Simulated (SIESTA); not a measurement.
# A series of single points on TaRu

System: TaRu (Cmmm, 2 atoms in the cell).
Method: Kohn-Sham DFT of a periodic cell, LDA, PseudoDojo 0.4 standard, converted to PSML, no spin polarisation (SIESTA 5.4.2).

The 7 runs differ only in the geometry, by an even scaling of the cell at fixed fractional positions. The structure derives from a Materials Project entry.

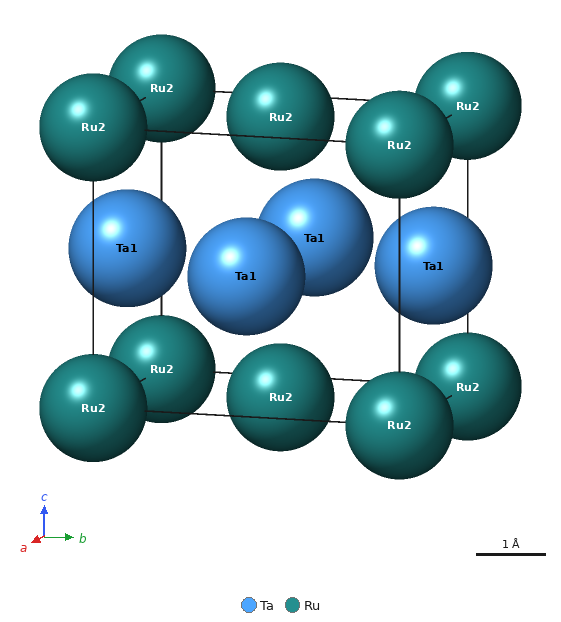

Figure 1. The structure of run 4 (spheres-only view of the cell 2 times as large as that of the calculation, set on its symmetry axes, seen slightly off an axis; atoms are numbered from 1 in the order of the input).

### Input of run 4
```
SystemName                      TaRu
SystemLabel                     TaRu
NumberOfSpecies                 2
NumberOfAtoms                   2
%block ChemicalSpeciesLabel
  1  73 Ta
  2  44 Ru
%endblock ChemicalSpeciesLabel

LatticeConstant                 1.0 Ang
%block LatticeVectors
     1.6541220000    -2.3416130000     0.0000000000
     1.6541220000     2.3416130000     0.0000000000
     0.0000000000     0.0000000000     4.1624230000
%endblock LatticeVectors
AtomicCoordinatesFormat         Fractional
%block AtomicCoordinatesAndAtomicSpecies
     0.5000000000     0.5000000000     0.5000000000  1  Ta
     0.0000000000     0.0000000000     0.0000000000  2  Ru
%endblock AtomicCoordinatesAndAtomicSpecies

%block kgrid.MonkhorstPack
   10   0   0  0.0
    0  10   0  0.0
    0   0   7  0.0
%endblock kgrid.MonkhorstPack
XC.Functional                   LDA
XC.Authors                      PW92
PAO.BasisSize                   DZP
PAO.EnergyShift                 0.003 Ry
Mesh.Cutoff                     800 Ry
OccupationFunction              FD
ElectronicTemperature           0.05 eV
MaxSCFIterations                120
SCF.MustConverge                false
SCF.Mixer.Method                Pulay
SCF.Mixer.Weight                0.25
SCF.Mixer.History               8
SCF.DM.Tolerance                5.0e-05
SCF.H.Tolerance                 1.0e-03 eV
WriteForces                     true
Charge.Mulliken                 end
%block PAO.Basis
  Ta 5
  n=5 0 2
    3.138 0.000
  n=6 0 2
    7.656 0.000
  n=5 1 2
    3.782 0.000
  n=6 1 1
    7.656
  n=5 2 2
    7.124 0.000
  Ru 5
  n=4 0 2
    3.003 0.000
  n=5 0 2
    8.463 0.000
  n=4 1 2
    3.442 0.000
  n=5 1 1
    8.463
  n=4 2 2
    5.937 0.000
%endblock PAO.Basis
```

Command:
```bash
siesta < TaRu.fdf > TaRu.out 2>&1
```

Run 6 differs from it as follows:
```diff
-     1.6541220000    -2.3416130000     0.0000000000
-     1.6541220000     2.3416130000     0.0000000000
-     0.0000000000     0.0000000000     4.1624230000
+     1.6758892594    -2.3724272311     0.0000000000
+     1.6758892594     2.3724272311     0.0000000000
+     0.0000000000     0.0000000000     4.2171980051
```

### Results, with one run withheld

```csv
run,volume per atom (Å³),"free energy per atom, from the lowest run given (meV)",pressure (GPa)
1,15.155,0.25,3.16
2,15.477,0.00,−2.77
3,15.800,11.05,−8.06
4,16.122,32.13,−12.78
5,16.445,62.20,−16.98
6,16.767,?,?
7,17.090,145.46,−24.10
```

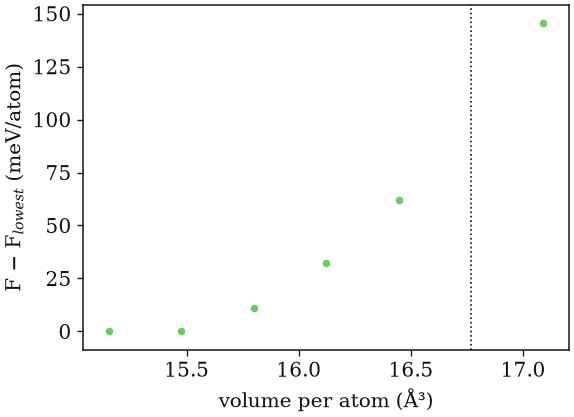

Figure 2. Free energy per atom of the runs given; the dotted line marks run 6.

Fit the runs given and predict run 6.

A cubic polynomial in V^(−2/3) (the Birch–Murnaghan form), fitted to the 6 runs given, misses them by at most 0.02 meV per atom. With x = V^(−2/3) − 0.15753 Å⁻², it reads F = 22.608 − 10435 x + 1.1281e+06 x² + 1.6334e+06 x³ (meV per atom). At run 6 it gives 100.21 meV per atom, and the run itself gives 100.26. The slope of the fit gives a pressure −dF/dV of −20.74 GPa there, and the run prints −20.73 GPa. The fit has its minimum at 15.321 Å³ per atom, where V d²F/dV² gives 281 GPa. Cell shape and fractional positions are held, so this is the stiffness under even scaling; the relaxed bulk modulus wasn't computed.

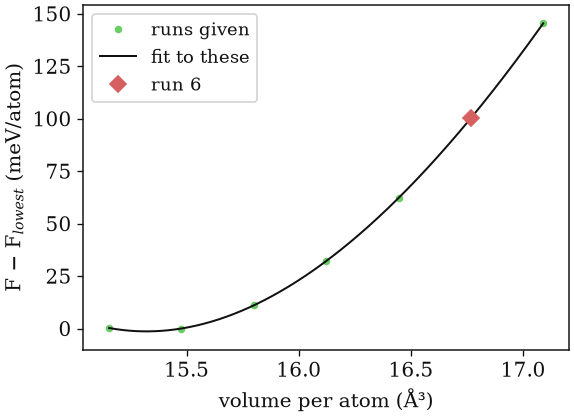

Figure 3. The fit and the withheld run.

### Some lines of the output (run 6)
```
[...]
outcell: Cell volume (Ang**3)        :     33.5345
stepf: Fermi-Dirac step function
siesta: Etot    =     -4522.294507
siesta: FreeEng =     -4522.312468
        iscf     Eharris(eV)        E_KS(eV)     FreeEng(eV)     dDmax    Ef(eV) dHmax(eV)
siesta: E_KS(eV) =            -4524.4856
siesta: E_KS - E_eggbox =     -4524.4856
siesta: Etot    =     -4524.485646
siesta: FreeEng =     -4524.506472
siesta:         Fermi =      -4.816025
siesta: Cell volume =         33.534529 Ang**3
    Orbital volume contribution        =           2.611831 eV
```

Notes: Points of doubt noted for this run: mulliken charges of long orbitals. Spin–orbit coupling is left out, which matters for Ta. With a small basis of atomic orbitals these values can differ much from converged plane-wave results.

Timing: 7 timed runs behind this (LDA single point; inputs of 2 atoms) took 60 to 72 s of wall time each (median 66 s), on one thread of Intel Xeon 6975P-C (Granite Rapids). Launch command of the longest: `siesta TaRu.fdf > TaRu.out 2>&1`. The hosts were shared with other jobs.
